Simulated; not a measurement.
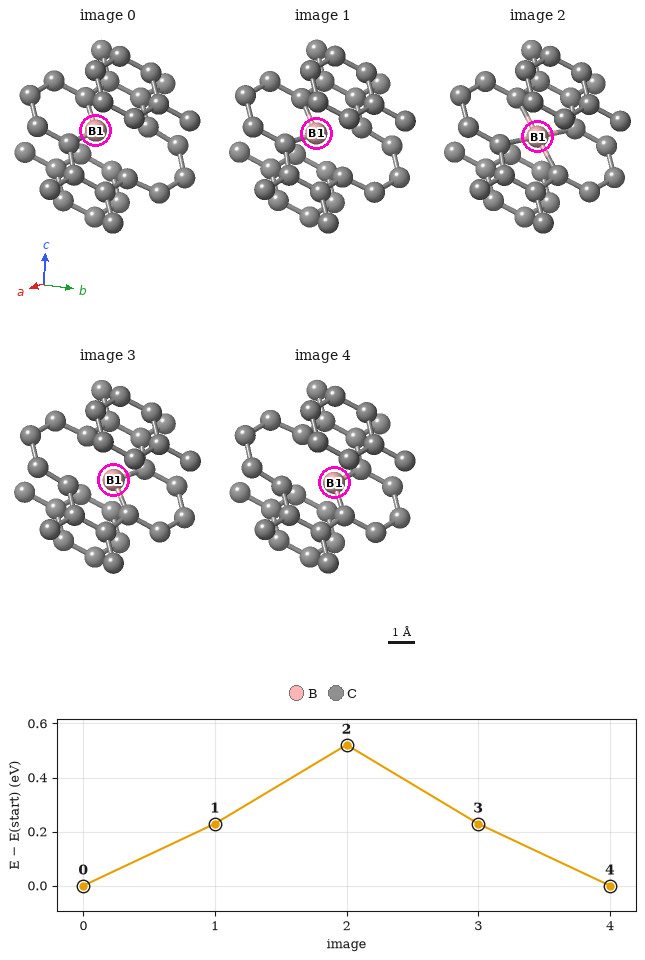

NEB run on a defect cell of composition BC30 (31 atoms in the cell). Images are numbered from 0 (start) to 4 (end). A ball-and-stick model of the atoms within 4.1 Å of the middle of the path, seen slightly off an axis. The moving atom is ringed, with any periodic copies. Bonds to atoms that aren't drawn are left out.

These are results of DFT PBE+D3(BJ), scalar-relativistic, plane waves, PAW, not measurements. Run with plane-wave cutoff 420 eV; k-point mesh 2 × 2 × 2; Gaussian smearing 0.02 eV; spin collinear; 3 movable images; climbing image.

Describe the mechanism and the energy profile.

Answer. The barrier is about 0.52 eV in both directions, with image 2 at the top; the ends have the same energy. The B atom travels furthest, 1.05 Å from end to end, along [−1 2 −1], on a straight line. At the highest image its nearest neighbour (C) is 1.81 Å away, against 1.52 Å at the start, and the surrounding atoms stand up to 0.09 Å off the mean of their end positions. Breaking: 2 B–C (1.52 → 2.30–2.31 Å). Forming: 2 B–C (2.30–2.31 → 1.52 Å). The band converged in 6 iterations. The largest component of the band force went from 1.8 to 0.018 eV/Å. The climbing image converged on the top of the path. Its curvatures weren't checked.

Limits of the set-up: the k-point mesh is coarse for a cell with partly filled bands; the periodic images lie only 6.6 Å apart, so the values are limited by the cell's size.

Cost: 4 min on 4 threads of Arm Neoverse V2, on a shared host, peak memory 1.6 GiB.
